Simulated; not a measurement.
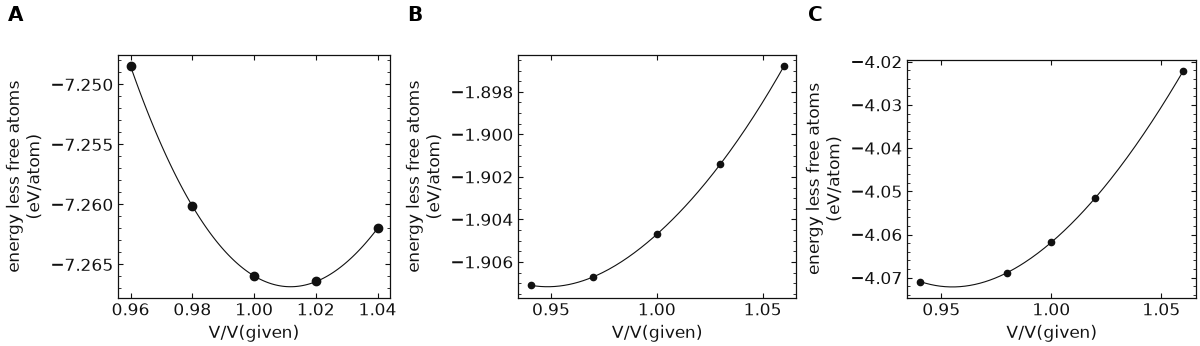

Each panel shows the energy less free atoms against V/V(given) for one of these solids: Li, P6_3/mmc (No. 194), 21.3 Å³/atom; Sb, Pm-3m (No. 221), 31.6 Å³/atom; Zr, Fm-3m (No. 225), 22.9 Å³/atom.

Computed with an electronic-structure code: periodic Kohn-Sham DFT of a crystal at fixed atoms, scaled to the stated factor times the given cell; pressure positive in compression, energy less spherical unpolarised free atoms. Level: PBE.

### Which panel belongs to which solid?

A is Zr (energy less free atoms from −7.2664 eV/atom to −7.2485 eV/atom, V0 23.2 Å³/atom, B0 89.9 GPa); B is Li (energy less free atoms from −1.9071 eV/atom to −1.8968 eV/atom); C is Sb (energy less free atoms from −4.0709 eV/atom to −4.0221 eV/atom).

For Li, limits of the calculation: the atomic fractions, and in a volume scan the shape, are frozen while scaling, which makes layered, chain and framework solids too stiff.

For Sb, limits of the calculation: no spin-orbit coupling on heavy atoms.

Timing: 15 timed runs behind this took 2.3 to 19 s of wall time each (median 7.3 s), on one thread of Arm Neoverse V2 (where recorded). Some hosts were shared, so the times are rough. The program was a development build.
